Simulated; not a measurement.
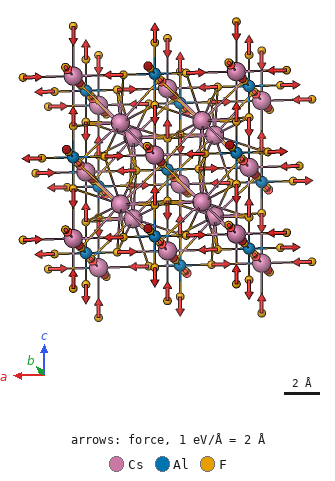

Starting geometry of a crystal of Cs$_{3}$AlF$_{6}$ (set up in Fm-3m) with the computed forces as red arrows. The picture is a ball-and-stick view of the conventional cell (4 times the calculation's cell), seen from a free direction. Lengths and directions refer to the drawn axes.

The start goes back to a measured structure.

The calculation used DFT, PAW plane waves, PBE.

Input
```yaml
crystal:
  lattice:
    - [0.0, 4.723994, 4.723994]
    - [4.723994, 0.0, 4.723994]
    - [4.723994, 4.723994, 0.0]
  atoms:
    - { symbol: Cs, position: [0.25, 0.25, 0.25] }
    - { symbol: Cs, position: [0.75, 0.75, 0.75] }
    - { symbol: Cs, position: [0.0, 0.0, 0.0] }
    - { symbol: Al, position: [0.5, 0.5, 0.5] }
    - { symbol: F, position: [0.3076, 0.6924, 0.3076] }
    - { symbol: F, position: [0.3076, 0.6924, 0.6924] }
    - { symbol: F, position: [0.6924, 0.3076, 0.6924] }
    - { symbol: F, position: [0.6924, 0.3076, 0.3076] }
    - { symbol: F, position: [0.3076, 0.3076, 0.6924] }
    - { symbol: F, position: [0.6924, 0.6924, 0.3076] }
  symmetry: { tolerance: 0.0003 }
kpoints:
  mp_grid: { grid: [5, 5, 5], shift: [0, 0, 0] }
magnetization:
  spin_polarized: false
scf:
  occupations: { method: fermi_dirac }
  lower_state_search: "off"
hamiltonian:
  pseudopotentials: { kind: paw }
  xc: pbe
basis:
  ecutwfc: 420
  fft_grid_basis: typed
relax:
  max_steps: 60
  cell: { p_target: 0.0 }
output:
  forces: true
  stress: true
  eigenvalues: true
  bader: true
  populations: true
  elf: true
  write_potential: true
  volumetric_format: npy
  dos:
    e_range: [-12, 8]
    de: 0.05
    projected: { site_lists: { Al: [Al], Cs: [Cs], F: [F] } }
  write_density: true
checkpoint:
  read: saved_state
```

Run as
```bash
dft run input.yaml --threads 2 --pin off --max-ram 2560MiB --backend cpu --events-out ev --progress --plain --runs-dir out
```

Is this structure relaxed? If not, where do the atoms go?

Answer. It isn't relaxed: the largest force vector, on F atoms, is 0.60 eV/Å. The atoms end up moving mostly along the starting forces (cosine between the two patterns 1.00). Over 4 accepted moves (6 points after the start) the energy falls by 56.7 meV per cell of the calculation. The largest force component goes from 0.6 to under 0.0001 eV/Å. Pressure: 0.88 GPa at the start and −0.01 GPa at the end. At 2 points the geometry stayed and the basis and grid were re-selected for the new cell (energy shift of 2.6 meV per cell of the calculation at most each time). The largest moves relative to the cell, 0.035 Å, are those of F5, F6, F7, F8, F9 and F10. F6 goes along +a. Cs and Al stay in place. The drawn cell changes as follows: a = b = c 9.448 → 9.423 Å (−0.3 %); the volume changes by −0.8 %. Some distances before and after: Cs3–F10 2.906 → 2.864 Å, Al4–F10 1.818 → 1.848 Å, Cs1–F10 3.384 → 3.370 Å. The space group stays Fm-3m (No. 225). The run took roughly 50 core-seconds on a shared host.
